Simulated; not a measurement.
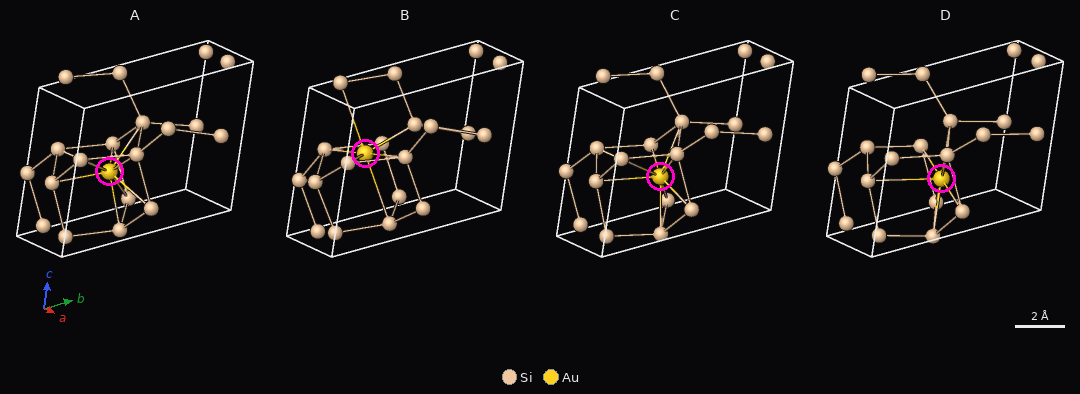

4 geometries from a converged minimum-energy path of a defect cell of composition Si₁₆Au (cell charge +1) (17 atoms in the cell), shuffled. Style: ball-and-stick. Shown: the reduced simulation cell (origin moved), slightly off an axis. The moving atom is ringed, with any periodic copies. Lengths and directions refer to the drawn axes. Bonds to atoms that aren't drawn are left out.

All numbers below come from DFT PBEsol, scalar-relativistic, plane waves, PAW. Run with plane-wave cutoff 420 eV; k-point mesh 3 × 3 × 3; Gaussian smearing 0.02 eV; 3 movable images; climbing image.

> Which frame is the top of the path?

A. In order along the path, whose images run from 0 to 4: B (image 0, 0.000 eV), A (image 2, +0.295 eV), C (image 3, +0.100 eV), D (image 4, 0.000 eV). The Au atom travels furthest, 1.91 Å from end to end, along [0 1 −1], on a path that bends up to 0.28 Å away from the straight line. At the highest image its nearest neighbour (Si) is 2.43 Å away, against 2.43 Å at the start, and the surrounding atoms stand up to 0.13 Å off the mean of their end positions.

Limits of the set-up: the periodic images lie only 7.7 Å apart, so the values are limited by the cell's size; the cell is charged, on a uniform background, and energies carry no finite-size correction.

Time and hardware: the PBEsol path search behind this (17 atoms in its input) needed 2 min of wall time on 4 threads of Arm Neoverse V2, with a peak memory of 1.5 GiB. Command: `dft run input.yaml --threads 4 --pin off --max-ram 10240MiB --backend cpu --events-out ev --progress --plain --runs-dir out`. The host was shared with other jobs. The program was a development build.
